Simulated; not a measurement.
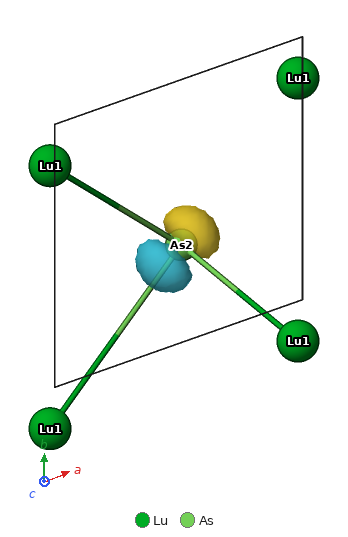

LuAs: one atom of the 2-atom cell (and its periodic copies) was moved a little. Density after less density before, yellow at +3 and cyan at −3 e/Å³, seen along the c axis; cell a = 4.01 Å, b = 4.01 Å, c = 4.01 Å, α = 60.00°, β = 60.00°, γ = 60.00°. The lobes lie largely inside the PAW sphere, where the density is a smoothed one.

Space group Fm-3m. No gap opens at this level; semilocal functionals can close small gaps. The cell comes from a database of computed structures, not from a measurement.

All numbers below come from DFT PBE, scalar-relativistic, plane waves, PAW.

Question: Which atom moved, and which way?

Answer: As2 moved towards the yellow lobe, up and to the right in the picture. In the run the shift was 0.15 Å roughly along [1 1 −1] in the axes of the cell drawn.

Question: How much does the computed force on the atom change?

Answer: The force on it changes by 0.85 eV/Å along the move, against it: a stiffness of about 5.6 eV/Å² for this sublattice shift.

Run times: 94 s (moved atom) and 15 s (base cell), on 1 thread of Arm Neoverse V1, on a shared host.
